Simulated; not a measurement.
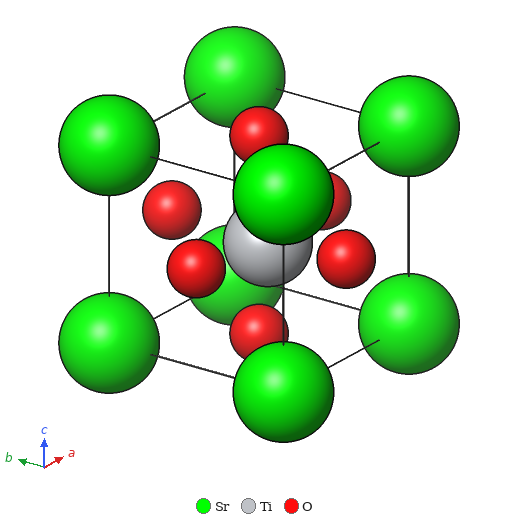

Shown here is a spheres-only view of the crystal, taken from a general direction. Atoms at the boundary of the simulation cell (the box) are drawn once for each face, edge or corner they touch.

Input used:
```yaml
crystal:
  lattice:
    - [3.9364035682, 0.0, 0.0]
    - [0.0, 3.9364035682, 0.0]
    - [0.0, 0.0, 3.9364035682]
  atoms:
    - { symbol: Sr, position: [0.0, 0.0, 0.0] }
    - { symbol: Ti, position: [0.5, 0.4491922013, 0.4745961007] }
    - { symbol: O, position: [0.0, 0.5, 0.5] }
    - { symbol: O, position: [0.5, 0.0, 0.5] }
    - { symbol: O, position: [0.5, 0.5, 0.0] }
basis:
  ecutwfc: 420
kpoints:
  mp_grid: { grid: [8, 8, 8] }
hamiltonian:
  xc: pbe
scf:
  occupations: { method: gaussian, width: 0.05 }
output:
  forces: true
  stress: true
  eigenvalues: true
```
Run as:
```sh
dft run input.yaml --threads 2 --pin off --max-ram 5120MiB --backend cpu --events-out ev --progress --plain --runs-dir out
```

The numbers come from DFT PBE, scalar-relativistic, plane waves, PAW, using 420 eV cutoff, Brillouin-zone sampling on an 8×8×8 mesh, Gaussian smearing of 0.05 eV, no spin polarisation.

Question: What is the band gap, if any?

Answer: A semiconductor at this level, with a gap of 2.12 eV on the k-mesh (the true edges may lie between mesh points, so the gap can be somewhat smaller).

Question: Which way would the volume go on relaxing?

Answer: The computed pressure is 3.2 GPa (compressed: it would expand). The stress isn't hydrostatic: its largest component is 6.9 GPa in size.

Its origin is a structure as deposited in the Crystallography Open Database. The cell was then strained or its atoms displaced on purpose. It went into a calculation with the program.

At this level of theory the run's own cell isn't at rest (force components up to 1.7 eV/Å), so its distances can differ from those at equilibrium, the more so the softer the solid.

The PBE single point behind this (5 atoms in its input) took 5.8 s of wall time on 2 threads of Intel Xeon 6975P-C (Granite Rapids), with a peak memory of 0.55 GiB. The host was shared, and the program was a development build.
